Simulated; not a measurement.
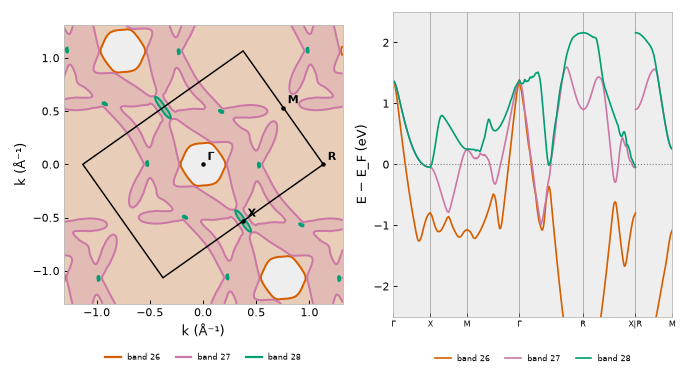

YPb$_{3}$ (Pm-3m): cut through the Fermi surface in the plane through Γ, R and M, filled states shaded, and the bands that cross the Fermi level.

Theory: DFT PBE, scalar-relativistic, plane waves, PAW; levels and slopes on a dense k mesh at the converged density. No spin polarisation. The levels come from a k mesh of 24×24×24 points. The geometry was not relaxed.

**Give each band's level at the labelled points, in eV from the Fermi level.**

```json
{"band": "band 26", "Γ": "+1.38", "R": "below", "M": "−1.08", "X": "−0.80"}
{"band": "band 27", "Γ": "+1.38", "R": "+0.90", "M": "+0.25", "X": "−0.05"}
{"band": "band 28", "Γ": "+1.38", "R": "+2.16", "M": "+0.25", "X": "−0.05"}
```

Negative values are filled states; "above" and "below" lie outside the plotted window.

Spin-orbit coupling is left out; with Y and Pb it can split, shift or remove sheets.

The run behind this (4 atoms in its input) took 81 s of wall time on one thread of Intel Xeon Platinum 8259CL (Skylake/Cascade Lake), with a peak memory of 1 GiB. The host was shared, and the program was a development build.
